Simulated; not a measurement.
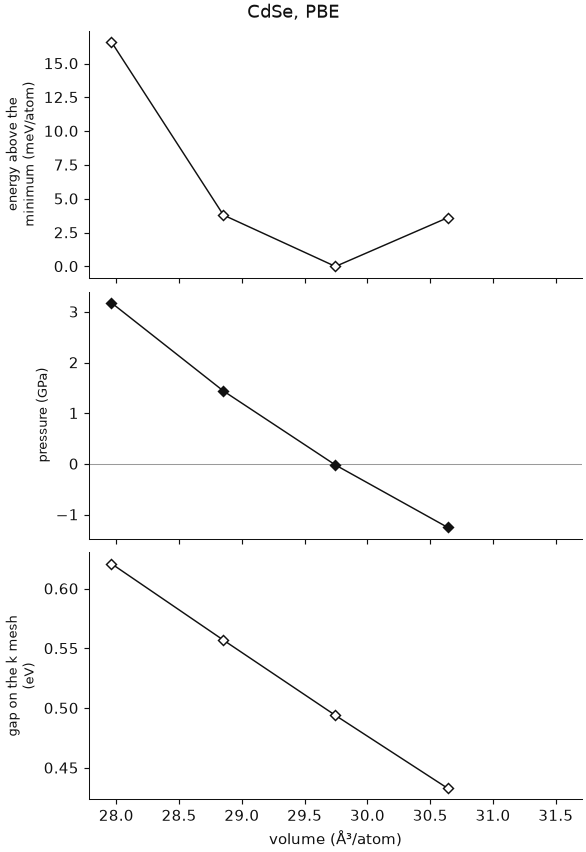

The figure shows the energy above the minimum, pressure and gap on the k mesh against volume for CdSe, space group F-43m (No. 216).

Structure:
```
Cd Se
1.0
     0.00000    3.09841    3.09841
     3.09841    0.00000    3.09841
     3.09841    3.09841    0.00000
Cd Se
1 1
Cartesian
  0.0000 0.0000 0.0000
  4.6476 4.6476 4.6476
```

Computed with an electronic-structure code: third-order Birch-Murnaghan fit to density functional energies at scaled volumes of the given relaxed cell, shape and atoms relaxed at each volume (as far as symmetry leaves them free); energies count from the fitted minimum; plane waves with PAW datasets, Γ-centred k mesh. Level: PBE, no spin polarisation.

- wave cutoff: 420 eV
- k mesh: 10×10×10
- occupations: Gaussian
- smearing width: 0.02 eV

The point at volume 31.530 Å³/atom is left out of the plot. What does the calculation give there?

```csv
volume (Å³/atom),energy above the minimum (meV/atom),pressure (GPa),gap on the k mesh (eV)
31.530,13.6,-2.29,0.374
```

Caveats: a crossing between the sampled k points may be missed.

Wall time of the runs with 2 atoms in the input, where recorded: PBE single point (4 runs), 3.7 to 4.9 s each on one thread of Arm Neoverse V2; PBE cell relaxation, 14 s on 2 threads of Arm Neoverse V1. Each time covers all that its run computed. The hosts were shared with other jobs. The program was a development build.
